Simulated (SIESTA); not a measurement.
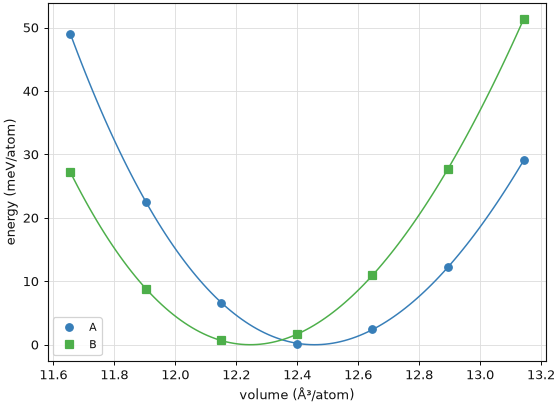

The figure compares two calculations of the energy against volume, each curve from its own zero. The first is for SiRu, space group Pm-3m (No. 221).

The cell holds 2 atoms.

Calculation (SIESTA 5.4.2): DFT in numerical atomic orbitals with pseudopotentials, no spin polarisation; energies at scaled volumes of the given cell, shape and fractions fixed, counted from the fit's minimum, third-order Birch-Murnaghan fit. Level: LDA.

```csv
setting,value
k mesh,9×9×9
occupations,Fermi–Dirac
smearing width,0.05 eV
potentials,"PseudoDojo 0.4 standard, converted to PSML, two zetas on semicore shells"
program settings,"basis DZP, mesh cutoff 800 Ry"
```

In the second, the level changes from LDA to PBEsol.

**Which of A and B is the second calculation, and what did the change do?**

A. The equilibrium volume rises from 12.25 to 12.46 Å³/atom (+1.7 %) and the bulk modulus falls from 282 to 271 GPa (−3.9 %).

For both, limits of the calculation: mulliken charges of long orbitals.

V0 and the bulk modulus come from third-order Birch–Murnaghan fits.

Wall times with 2 atoms in the input: PBEsol single point (7 runs), 69 to 80 s each; LDA single point (7 runs), 71 to 98 s each; PBEsol equation of state, 8.8 min; LDA equation of state, 10 min. They ran on one thread of Arm Neoverse V1 or Arm Neoverse V2. The times give a sense of scale, and aren't a controlled comparison. The hosts were shared with other jobs.
